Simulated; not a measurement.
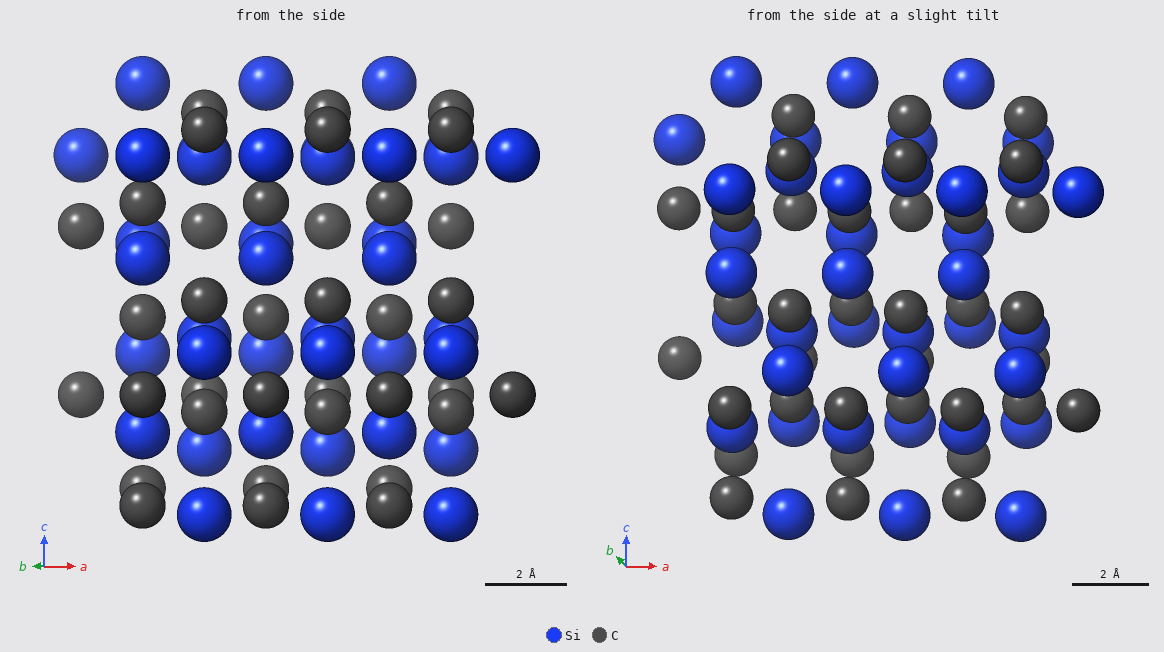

A spheres-only picture of a periodic slab, seen from the side and from the side at a slight tilt. The surface normal points up in side views; the vacuum is left out. 3×1 cells are drawn in the plane, with atoms at the edges repeated.

The cell holds 10 Si, 10 C. The slab was cut from bulk SiC (P6_3mc).

Question: Which species face the vacuum on either side?

Answer: The top face ends in Si, the bottom face in C and Si. The faces differ, so the slab can carry a dipole.

Question: Estimate the thickness.

Answer: About 11 Å from the lowest to the highest atom.

Question: Along which plane was the crystal cut?

Answer: (1 0 1).

All computed values are from DFT r2SCAN, scalar-relativistic, plane waves, PAW. Settings: an energy cutoff of 500 eV, Brillouin-zone sampling on a 9×5×1 mesh, Gaussian smearing of 0.05 eV, no spin polarisation.

Question: State the work functions.

Answer: 4.25 eV at the top and 4.83 eV at the bottom.

Provenance: a structure as deposited in the Crystallography Open Database, from which, or from its relaxed cell, a slab was cut. The atoms were relaxed in a fixed cell with the program, DFT r2SCAN, scalar-relativistic, plane waves, PAW.

Run time: the r2SCAN relaxation behind this (20 atoms in its input) took 4.7 min (wall time) on 2 threads of AMD EPYC 9R45 (Zen 5), with a peak memory of 1.8 GiB. Launch command: `dft run input.yaml --threads 2 --pin off --max-ram 5120MiB --backend cpu --events-out ev --progress --plain --runs-dir out`. The host was shared, and the program was a development build.
